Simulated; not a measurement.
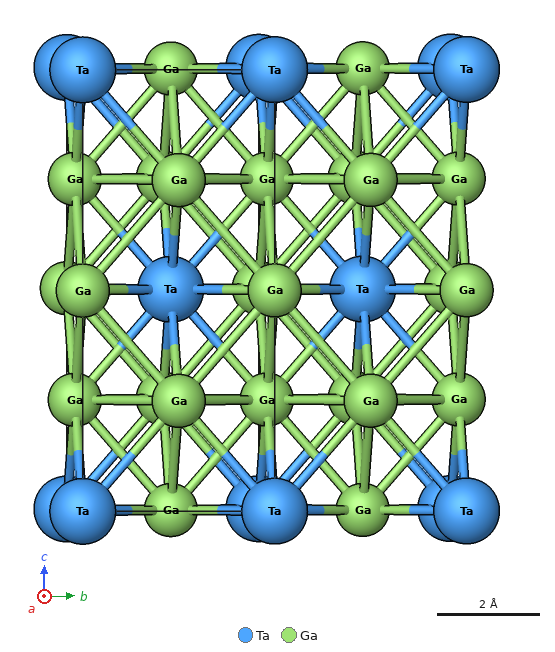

The starting point is a symmetric starting cell of TaGa$_{3}$. Style: ball-and-stick. Shown: the conventional cell (2 times the calculation's cell), repeated 1 × 2 × 1 with one cell outlined, from a free direction. Lengths and directions refer to the drawn axes.

Computed with an electronic-structure code, DFT PBEsol, scalar-relativistic, plane waves, PAW. (plane-wave cutoff 420 eV; k-point mesh 16 × 16 × 16; occupations gaussian; smearing width 0.1 eV; no spin polarisation)

Now this is done to it. The cell is strained by −0.6 % along c and +5.4 % across it (volume +10.4 %), the atoms keeping their fractional coordinates. No relaxation follows. The starting cell wasn't computed here and needn't be at equilibrium, so the pressure needn't be due to the change alone.

Q: What does the calculation give for the changed structure?

A: Among the bonded contacts that change: Ga–Ta 2.684 → 2.829 Å, Ga–Ga 2.684 → 2.829 Å, Ga–Ga 2.887 → 2.946 Å, Ga–Ta 2.887 → 2.946 Å. The space group stays I4/mmm (No. 139). The pressure is −12.3 GPa (not all of it need come from the change, since the unchanged cell can be under pressure at this level too). The principal stresses (compression positive) are −6.9 GPa along c and −15.1 GPa across it. All forces vanish by symmetry.

Drawn alike, the variant:

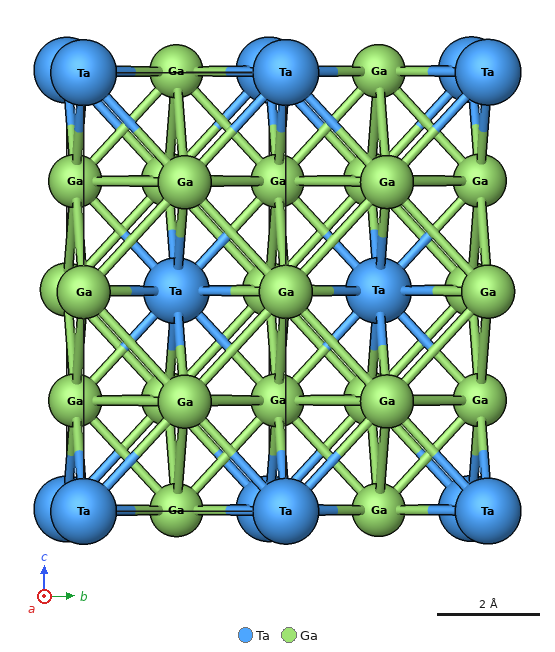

Cost: the PBEsol single point behind this (4 atoms in its input) took 48 s of wall time on one thread (processor not recorded). The program was a development build.
